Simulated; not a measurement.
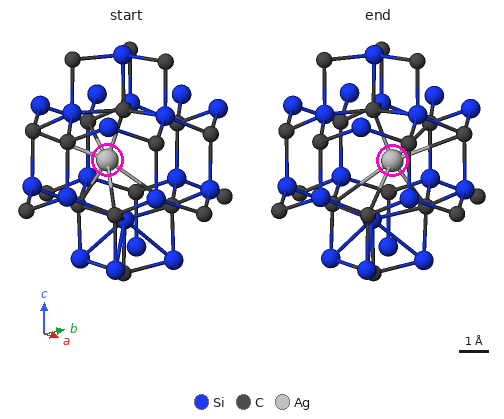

The two relaxed end points of a path for a defect cell of composition Si₁₆AgC₁₆ (cell charge +1) (33 atoms in the cell). The picture is a ball-and-stick view of the atoms within 4.8 Å of the middle of the path, seen slightly off an axis. The moving atom is ringed, with any periodic copies. Bonds to atoms that aren't drawn are left out.

These are results of DFT PBE, scalar-relativistic, plane waves, PAW, not measurements.

Run with plane-wave cutoff 420 eV; k-point mesh 2 × 2 × 2; Gaussian smearing 0.02 eV; 5 movable images; climbing image.

**Predict the minimum-energy path and its barrier.**

The barrier is about 0.144 eV in both directions, with image 3 at the top; the ends have the same energy. The Ag atom travels furthest, 1.15 Å from end to end, along [1 1 0], on a path that bends up to 0.23 Å away from the straight line. At the highest image its nearest neighbour (C) is 1.94 Å away, against 1.94 Å at the start, and the surrounding atoms stand up to 0.10 Å off the mean of their end positions. The band converged in 7 iterations, with a climbing image at the top.

Energies of the converged images:

| image | path (Å) | E (eV) |
| --- | --- | --- |
| 0 | 0.00 | 0.000 |
| 1 | 0.24 | 0.018 |
| 2 | 0.47 | 0.088 |
| 3 | 0.71 | 0.144 |
| 4 | 0.95 | 0.088 |
| 5 | 1.19 | 0.018 |
| 6 | 1.42 | 0.000 |

The geometry at the top of the path:

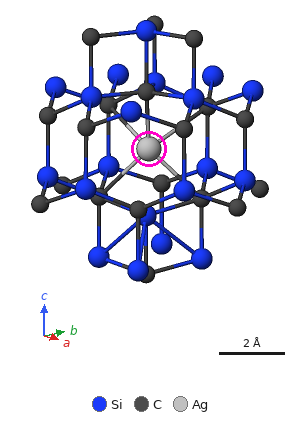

Limits of the set-up: the periodic images lie only 6.2 Å apart, so the values are limited by the cell's size; the cell is charged, on a uniform background, and energies carry no finite-size correction.

The run took 88 s on 4 threads of AMD EPYC 9R45 96-Core Processor (Zen 5), on a shared host, peak memory 2.3 GiB.
